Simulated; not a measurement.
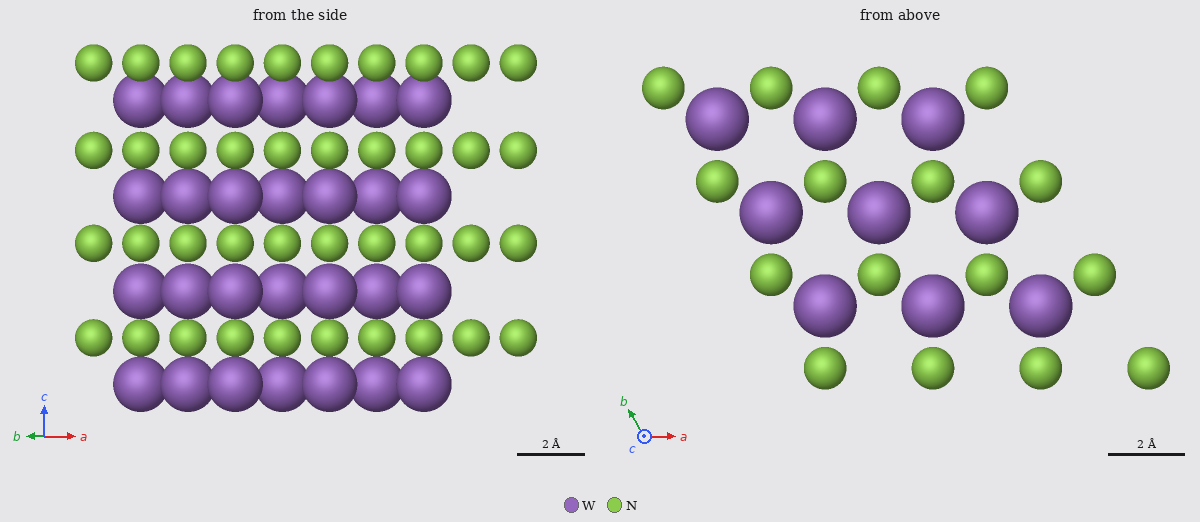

A spheres-only picture of a periodic slab, seen from the side and from above. The surface normal points up in side views; the vacuum is left out. 3×3 cells are drawn in the plane, with atoms at the edges repeated.

The cell holds 4 W, 4 N. The slab was cut from bulk WN (P-6m2).

**Which atoms terminate the two faces?**

The top face ends in N, the bottom face in W. The faces differ, so the slab can carry a dipole.

**What is its extent along the surface normal?**

About 10 Å from the lowest to the highest atom.

**Go down through the slab and list the planes.**

Eight planes: N / W / N / W / N / W / N / W.

**Which crystal face is exposed?**

(0 0 1).

The calculation used DFT PBEsol, scalar-relativistic, plane waves, PAW, with a basis cut at 420 eV, a 12×12×1 grid in reciprocal space, Gaussian smearing of 0.1 eV, no spin polarisation.

**Estimate the work function for the two faces.**

6.94 eV at the top and 5.30 eV at the bottom.

Starting structure: a structure as deposited in the Crystallography Open Database, from which, or from its relaxed cell, a slab was cut. The atoms were relaxed in a fixed cell with DFT PBEsol, scalar-relativistic, plane waves, PAW.

Cost: the PBEsol relaxation behind this (8 atoms in its input) took 95 s (wall time) on one thread (processor not recorded). The program was a development build.
